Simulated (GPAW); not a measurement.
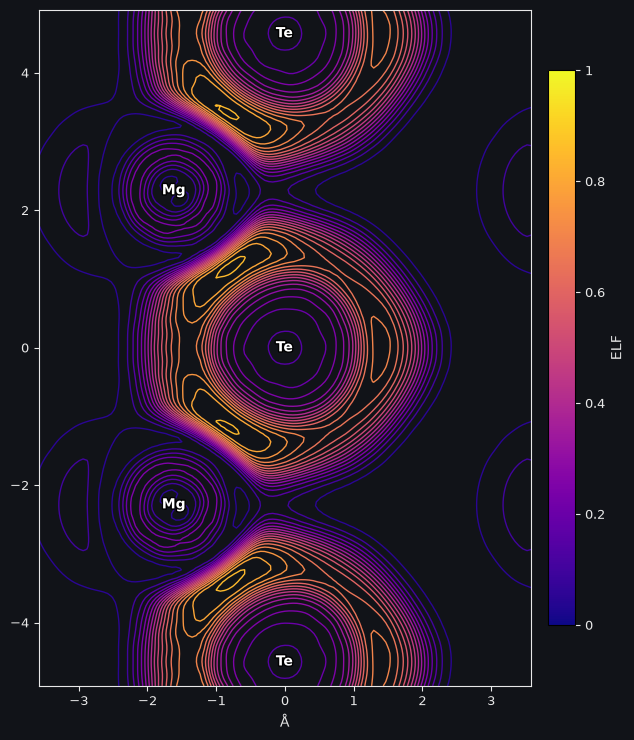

*MgTe. ELF on the (011) plane of the conventional cell.*

Space group F-43m; a structure from a database of computed crystals, not necessarily the ambient phase.

Level of theory: GPAW, GPAW Kohn-Sham DFT of a periodic cell, vdW-DF, GPAW PAW data sets (gpaw-data 1.2.1).

Core electrons are frozen (PAW), and the valence fields are smoothed inside the atomic spheres.

What does the map show?

- Atoms in the plane: Te and Mg.
- Mg–Te (2.80 Å): the ELF peaks at about 0.85 in the valence shell of Te, 1.4 Å from its nucleus, and is about 0.85 at the midpoint.

Does the calculation give a band gap?

It is gapped, with a Kohn–Sham gap of 2.6 eV on the k-point mesh (the band edges may lie off the mesh, which would make the gap smaller).

Run time: the GPAW run behind this (2 atoms in its input) took 8.4 s of wall time on one thread of Intel Xeon Platinum 8488C (Sapphire Rapids). The host was shared with other jobs, which can slow a run.
